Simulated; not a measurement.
System: InSe, space group C2/m (No. 12).

Starting cell:
```yaml
crystal:
  lattice:
    - [5.87493, -2.05527, -0.00529]
    - [5.87493, 2.05527, -0.00529]
    - [-1.60512, 0.00000, 4.27209]
  atoms:
    - { symbol: In, position: [0.88580, 0.88580, 0.02905] }
    - { symbol: In, position: [0.11420, 0.11420, 0.97095] }
    - { symbol: Se, position: [0.65472, 0.65472, 0.63749] }
    - { symbol: Se, position: [0.34528, 0.34528, 0.36251] }
```

How it was computed, with an electronic-structure code: one atom of a crystal moved along a line, all else fixed, by plane-wave density functional theory with PAW datasets, free energies less that of the undisturbed cell; scalar-relativistic. Level: PBEsol, no spin polarisation.

- wave cutoff: 420 eV
- k mesh: 8×8×6
- occupations: Gaussian
- smearing width: 0.05 eV
- k shift: (0, 0, 0) (mesh steps)
- start: relaxed
- moved atom: 1
- direction: (0, 0, 1) (Cartesian unit vector)

What does the calculation give for the energy change and force along the direction (sum over moved atoms) against displacement? The displacement takes the values −0.10, −0.08, −0.06, −0.04, −0.02, 0.00, 0.04, 0.06, 0.08, 0.10 Å.

The energy rises on both sides of the starting structure, which is therefore the lowest of these points. The energy change is 0.0194 eV/cell at displacement −0.10 Å and 0.0202 eV/cell at 0.10 Å; the lowest computed point is at displacement 0.00 Å (0.0000 eV/cell). The force along the direction (sum over moved atoms) falls from 0.3823 eV/Å at displacement −0.10 Å to −0.4055 eV/Å at 0.10 Å, and changes sign near 0.00 Å. The harmonic force constant k (E = k x²/2 near the start) is 3.97 eV/Å².

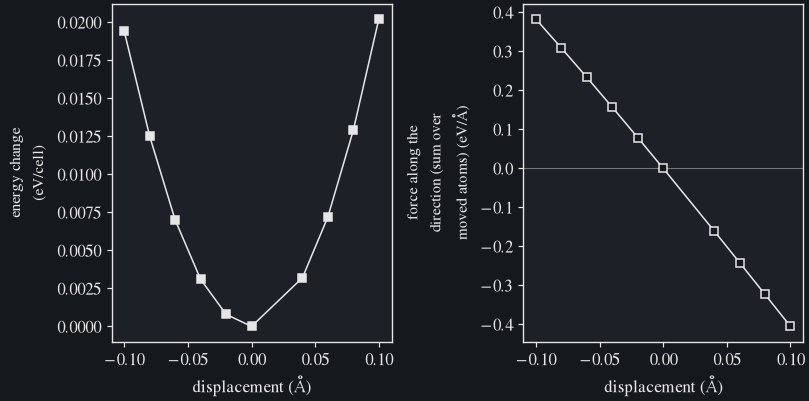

Cost: 10 of the runs behind this (PBEsol single point; inputs of 4 atoms) needed 27 to 36 s of wall time each (median 34 s), on one thread of Intel Xeon at 2.7 GHz. Launch command: `dft run input.yaml --threads 1 --pin off --max-ram 2560MiB --backend cpu --events-out ev --progress --plain --runs-dir out`. The hosts were shared, and the program was a development build.
